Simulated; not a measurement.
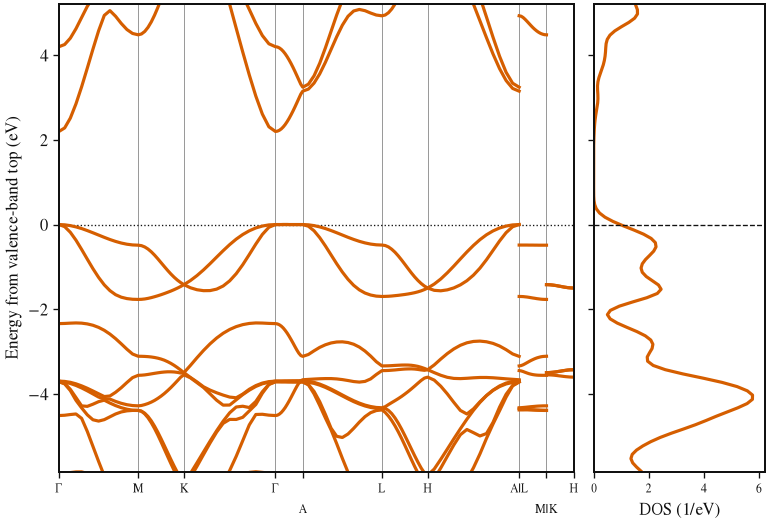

Band structure and density of states. Energies are counted from the top of the valence band. The DOS curve is built from the levels of the k mesh with Gaussians 0.55 eV wide, which also blur the band edges; ripples of that width can come from the mesh.

Question: Which system does the plot belong to?
A. Sn, space group I4/mmm (No. 139), 1 atom in the primitive cell (a = 4.058 Å, c = 3.255 Å (tetragonal axes)); PBEsol
B. Al$_{2}$O$_{3}$, space group P-3m1 (No. 164), 5 atoms in the cell (a = 3.017 Å, c = 7.575 Å (hexagonal axes)); PBEsol
C. Mg$_{3}$ZnO$_{4}$, space group P4/mmm (No. 123), 8 atoms in the cell, relaxed with r2SCAN (a = 2.987 Å, c = 8.439 Å (tetragonal axes)); PBE

Answer: B. The material is gapped. The gap along this path is 2.20 eV and direct: both edges lie at Γ. Two bands meet at the valence-band top at Γ: it is doubly degenerate (spin aside). The direct gaps are 2.20 eV at Γ, 5.41 eV at L and 4.97 eV at M. A hexagonal (primitive) lattice: the path Γ–M–K–Γ–A–L–H–A|L–M|K–H runs through the special points of its Brillouin zone.

Computed with an electronic-structure code: PBEsol, built-in PAW, no spin polarisation, no spin-orbit coupling, 10×10×4 k mesh, 420 eV cutoff, Fermi-Dirac smearing of 0.05 eV.

The PAW data sets were made with another functional. LDA, GGA and most meta-GGA functionals understate gaps. The cell is at −4 GPa in this functional. The usual form of Al2O3 is corundum.

Wall-clock times: PBEsol band structure (2 runs), 1.6 to 5.2 s each on 1 to 2 threads; PBE band structure (8 atoms), 8.8 s on 4 threads. They ran on various AMD EPYC, Arm Neoverse and Intel Xeon processors. The times give a sense of scale, and aren't a controlled comparison. The hosts were shared with other jobs. The program was a development build.
